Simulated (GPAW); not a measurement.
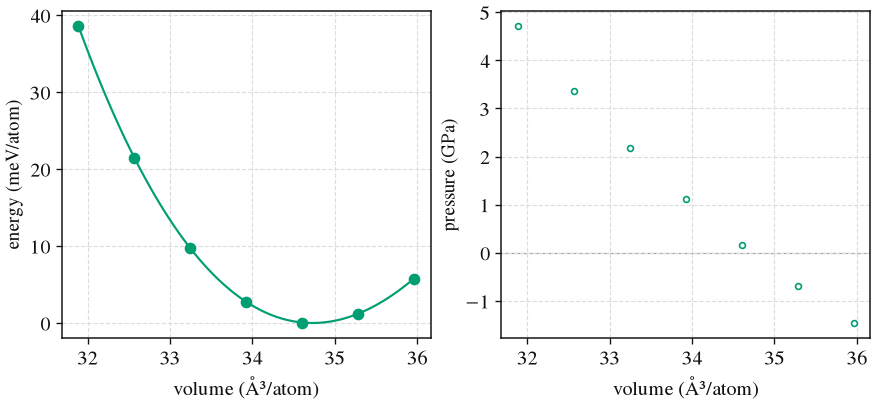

The picture above shows the energy and pressure against volume for Te, space group P3_121 (No. 152).

Cell as given: a = 4.454 Å, b = 4.454 Å, c = 5.924 Å, α = 90.00°, β = 90.00°, γ = 120.00°; 3 atoms.

Calculation (GPAW 26.7.0): PAW DFT in plane waves, on a grid or in atomic orbitals, no spin polarisation; energies at scaled volumes of the given cell, shape and fractions fixed, counted from the fit's minimum, third-order Birch-Murnaghan fit. Level: PBE.

k mesh 5×5×3; occupations Fermi–Dirac; smearing width 0.05 eV; potentials PAW data sets made by gpaw setup for the functional; wave cutoff 600 eV; program settings basis pw.

The numbers behind the figure:

```json
{"volume (Å³/atom)": "31.89", "energy (meV/atom)": "38.58", "pressure (GPa)": "4.71"}
{"volume (Å³/atom)": "32.57", "energy (meV/atom)": "21.48", "pressure (GPa)": "3.37"}
{"volume (Å³/atom)": "33.25", "energy (meV/atom)": "9.72", "pressure (GPa)": "2.18"}
{"volume (Å³/atom)": "33.93", "energy (meV/atom)": "2.76", "pressure (GPa)": "1.11"}
{"volume (Å³/atom)": "34.60", "energy (meV/atom)": "0.06", "pressure (GPa)": "0.16"}
{"volume (Å³/atom)": "35.28", "energy (meV/atom)": "1.21", "pressure (GPa)": "-0.70"}
{"volume (Å³/atom)": "35.96", "energy (meV/atom)": "5.77", "pressure (GPa)": "-1.46"}
```

Caveats: the atomic fractions, and in a volume scan the shape, are frozen while scaling, which makes layered, chain and framework solids too stiff.

The PBE equation of state behind this (3 atoms in its input) took 2.5 min of wall time on one thread of Arm Neoverse V2. The host was shared with other jobs, which can slow a run.
